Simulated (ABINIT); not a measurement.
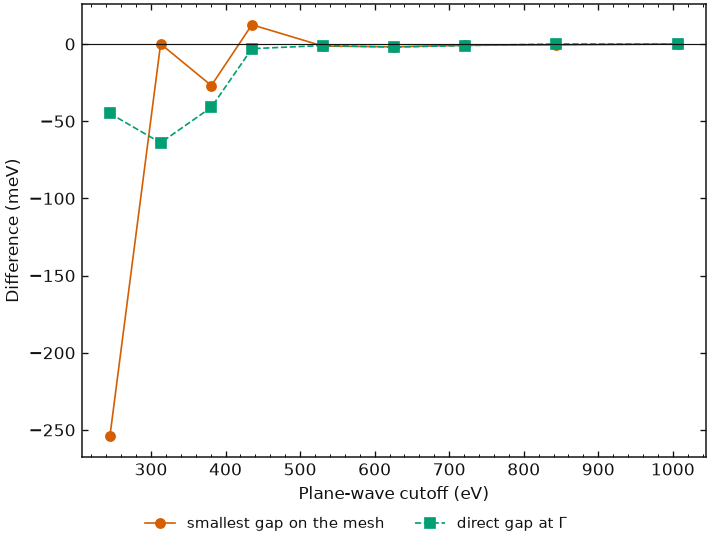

Gaps of fluorite-type ZrO2, space group Fm-3m (No. 225), 3 atoms in the primitive cell (cubic a = 5.090 Å) as the plane-wave cutoff is raised, all else fixed. The plot shows differences from the last run. The cell is at −10 GPa in LDA. Method: LDA, JTH PAW LDA v2.0, no spin polarisation, no spin-orbit coupling, 9×9×9 k mesh (ABINIT).

Which plane-wave cutoff is enough for 10 meV?

Answer. The smallest gap on the mesh starts −254 meV from the last run and stays within 10 meV of it from 530.6 eV on. The direct gap at Γ starts −45 meV from the last run and stays within 10 meV of it from 435.4 eV on. The approach isn't monotonic for the smallest gap on the mesh and direct gap at Γ.

```csv
plane-wave cutoff,smallest gap on the mesh (eV),direct gap at Γ (eV)
244.9 eV,3.039,3.740
312.9 eV,3.294,3.721
381 eV,3.267,3.744
435.4 eV,3.306,3.782
530.6 eV,3.292,3.784
625.9 eV,3.292,3.783
721.1 eV,3.293,3.784
843.6 eV,3.293,3.785
1007 eV,3.294,3.785
```

LDA, GGA and most meta-GGA functionals understate gaps. The usual form of ZrO2 is monoclinic (baddeleyite).

Run times: 9 timed runs behind this (LDA single point; inputs of 3 atoms) took 5.9 to 48 s of wall time each (median 18 s), on one thread of Arm Neoverse V2. Launch command: `abinit run.abi > log 2>&1`. The hosts were shared with other jobs, which can slow a run.
